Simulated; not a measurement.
# Geometry relaxation, with input and output: Al$_{16}$O$_{23}$ (charge +2) (part 4 of 4)

The same run, continued: Al$_{16}$O$_{23}$ (defect cell, 39 atoms in the cell, total charge +2); DFT PBE, scalar-relativistic, plane waves, PAW, spin-polarised; cutoff 420 eV, 2×2×2 k-mesh, Gaussian smearing of 0.02 eV, collinear spins. The structure derives from a Materials Project entry. It belongs to a series of runs on one base structure; here: V_O, charge +2, atoms relaxed at the host's cell.

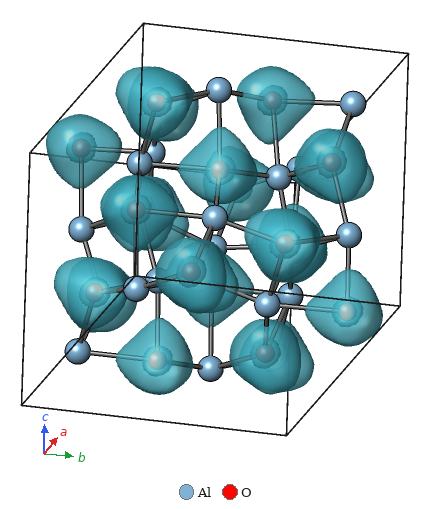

*Isosurface of the ELF at 0.7 (cyan), seen at an oblique angle. Only the valence region is drawn (cores and ρ < 0.01 e/Å³ removed). Sticks mark near contacts. The outline is the calculation cell.*

Values along some short contacts: Al–O (1.77 Å): the ELF is about 0.85 at the midpoint. Al–O (1.83 Å): the ELF is about 0.85 at the midpoint.

Timing: the PBE relaxation behind this (39 atoms in its input) took 45 s on 8 threads of Arm Neoverse V1, with a peak memory of 1.8 GiB. The machine was shared, and the program was a development build.
